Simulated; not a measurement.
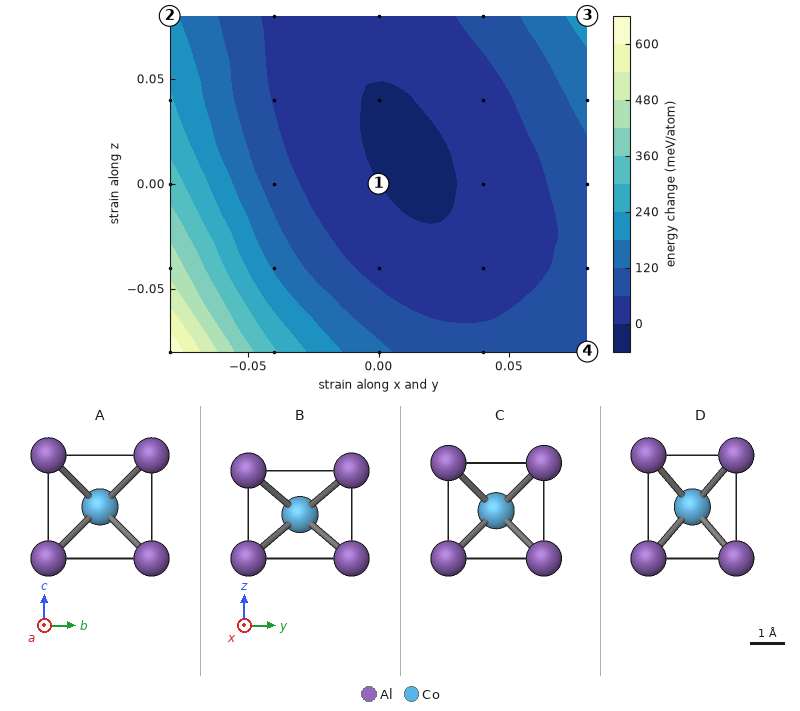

A scan of a crystal of AlCo (Pm-3m): the cell is strained equally along x and y and separately along z, with the atoms kept at their fractional coordinates. x, y and z are the Cartesian axes of the input. The map is interpolated between the computed points (dots). The frames are shuffled; each belongs to one numbered point. The picture is a ball-and-stick view of the cell of the calculation, seen along the a axis.

Theory: DFT PBE, scalar-relativistic, plane waves, PAW. Set-up: plane-wave cutoff 420 eV; k-point mesh 16 × 16 × 16; occupations gaussian; smearing width 0.15 eV; collinear spin. Energies (free energies at the smearing named) are counted from the cell as listed in its source, which wasn't relaxed.

Which frame belongs to which numbered point?

Answer. Point 1 is frame C, at (0.000, 0.000) and 0 meV/atom; 2 is frame D, at (−0.080, 0.080) and 192 meV/atom; 3 is frame A, at (0.080, 0.080) and 206 meV/atom; 4 is frame B, at (0.080, −0.080) and 122 meV/atom. In pairs of (strain along x and y; strain along z): the lowest computed point lies at (0.000, 0.040) (−3 meV/atom), the highest at (−0.080, −0.080) (644 meV/atom). The valley is tilted: raising the in-plane strain is made harder by raising the strain along z. Over the ranges scanned the energy rises more along the first axis, the in-plane strain. The pressure runs from −22.8 GPa at (0.080, 0.080) to 93.2 GPa at (−0.080, −0.080).

Cost: 25 of the runs behind this (PBE single point; inputs of 2 atoms) needed 4.3 to 73 s of wall time each (median 24 s), on one thread of AMD EPYC 9R45 (Zen 5) or Arm Neoverse V2. Launch command: `dft run input.yaml --threads 1 --pin off --max-ram 2560MiB --backend cpu --events-out ev --progress --plain --runs-dir out`. The hosts were shared, and the program was a development build.
